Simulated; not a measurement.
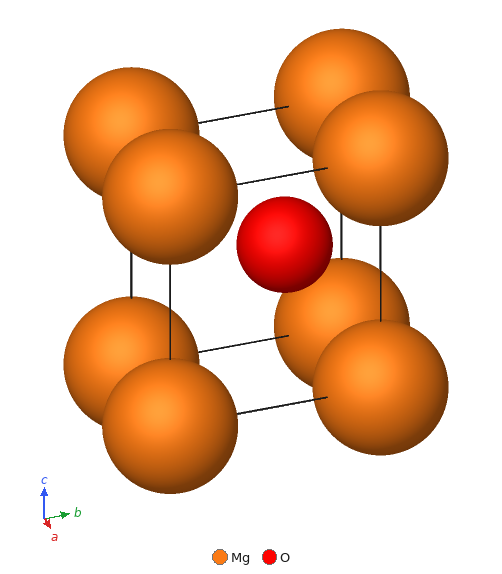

Drawn in the spheres-only manner and seen from a general direction. The wireframe shows the simulation cell.

Full input:
```yaml
crystal:
  lattice:
    - [3.0481966873, 0.0, 0.0]
    - [-1.5240983436, 2.6398157669, 0.0]
    - [0.0, 0.0, 2.67968]
  atoms:
    - { symbol: Mg, position: [0.0, 0.0, 0.0] }
    - { symbol: O, position: [0.3333333333, 0.6666666667, 0.5] }
basis:
  ecutwfc: 420
kpoints:
  mp_grid: { grid: [9, 9, 8] }
hamiltonian:
  xc: pbesol
scf:
  occupations: { method: gaussian, width: 0.05 }
output:
  forces: true
  stress: true
  eigenvalues: true
```
Run as:
```sh
dft run input.yaml --threads 1 --pin off --max-ram 1228MiB --backend cpu --events-out ev --progress --plain --runs-dir out
```

Setup: DFT PBEsol, scalar-relativistic, plane waves, PAW; E_cut = 420 eV, a 9×9×8 grid in reciprocal space, Gaussian smearing of 0.05 eV, no spin polarisation.

Is the electronic structure metallic or gapped?

Answer. A semiconductor at this level, with a gap of 2.18 eV on the k-mesh (the true edges may lie between mesh points, so the gap can be somewhat smaller).

What pressure does the calculation give for this cell?

Answer. The computed pressure is -11.2 GPa (stretched: it would shrink). The stress isn't hydrostatic: its largest component is 16.2 GPa in size.

Its origin is a structure listed in the Materials Project. The cell was then strained or its atoms displaced on purpose. A calculation with the program used it as input.

At this level of theory the cell isn't at rest (stretched, at -11 GPa), so its distances can differ from those at equilibrium, the more so the softer the solid.

Cost: the PBEsol single point behind this (2 atoms in its input) took 1.6 s of wall time on one thread (processor not recorded). The program was a development build.
